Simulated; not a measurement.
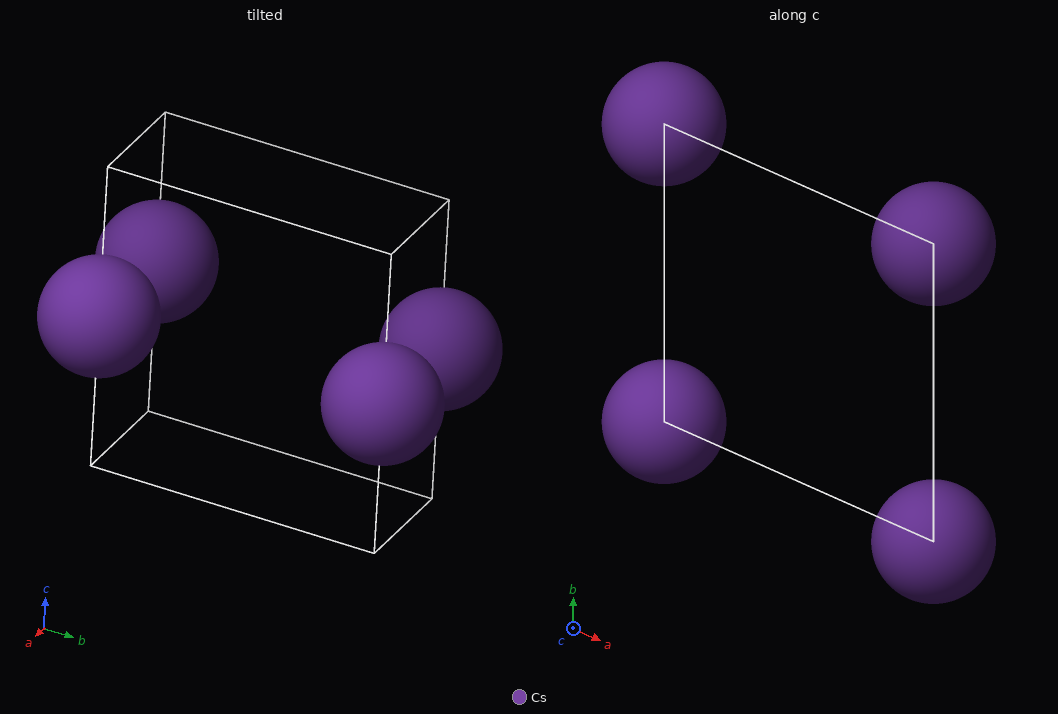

Spheres-only representation of a periodic structure, projected slightly off an axis and along the c axis. The lines enclose the simulation cell; boundary atoms appear with their images.

Input for the calculation:
```yaml
crystal:
  lattice:
    - [3.1529642785, -4.3447309698, -0.0094411782]
    - [3.0745308519, 4.2901472509, 0.2454674582]
    - [-2.4831986488, 0.1529574215, 4.6368148077]
  atoms:
    - { symbol: Cs, position: [0.0, 0.0, 0.5] }
basis:
  ecutwfc: 420
kpoints:
  mp_grid: { grid: [10, 10, 10] }
hamiltonian:
  xc: pbesol
scf:
  occupations: { method: gaussian, width: 0.1 }
output:
  forces: true
  stress: true
  eigenvalues: true
  write_density: true
  write_potential: true
  elf: true
  volumetric_format: npy
```
Run as:
```sh
dft run input.yaml --threads 1 --pin off --max-ram 1331MiB --backend cpu --events-out ev --progress --plain --runs-dir out
```

All computed values are from DFT PBEsol, scalar-relativistic, plane waves, PAW. Settings: a 420 eV plane-wave basis, a 10×10×10 k-point grid, Gaussian smearing of 0.1 eV, no spin polarisation.

Question: What is the band gap, if any?

Answer: A metal: bands cross the Fermi level.

Question: Give the pressure and its sign.

Answer: The computed pressure is -0.2 GPa (stretched: it would shrink).

The structure comes from a structure listed in the Materials Project. The cell was then strained or its atoms displaced on purpose. It went into a calculation with the program.

Cost: the PBEsol single point behind this took 92 s of wall time on one thread (processor not recorded). The program was a development build.
